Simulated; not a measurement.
System: CsCl, space group Fm-3m (No. 225).

The given structure:
```
Cs Cl
1.0
     0.00000    3.51000    3.51000
     3.51000    0.00000    3.51000
     3.51000    3.51000    0.00000
Cs Cl
1 1
Direct
  0.00000 0.00000 0.00000
  0.50000 0.50000 0.50000
```

Calculation: volume and cell lengths of one structure relaxed by several density functionals; plane waves with PAW datasets, Γ-centred k mesh. All runs: no spin polarisation.

occupations Gaussian; smearing width 0.02 eV.

The space group named is that of the starting cell.

Predict the volume by functional. The cases: PBE; LDA; PBE+D3(BJ).

LDA gives 38.23 Å³/atom, PBE+D3(BJ) 42.28 Å³/atom and PBE 44.27 Å³/atom.

```tsv
functional	volume (Å³/atom)	gap on the k mesh (eV)
PBE	44.27	4.842
LDA	38.23	4.727
PBE+D3(BJ)	42.28	4.970
```

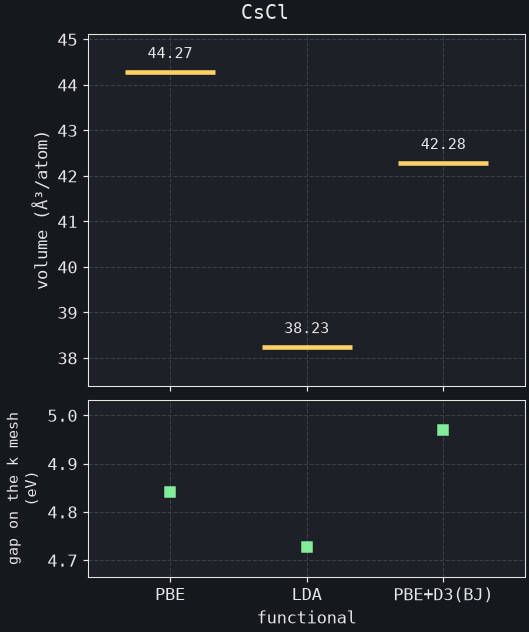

Run times: 3 of the runs behind this (inputs of 2 atoms) took 2.7 to 16 s of wall time each, on 1 to 2 threads of AMD EPYC (Zen 3) or Arm Neoverse V2. The hosts were shared with other jobs. The program was a development build.
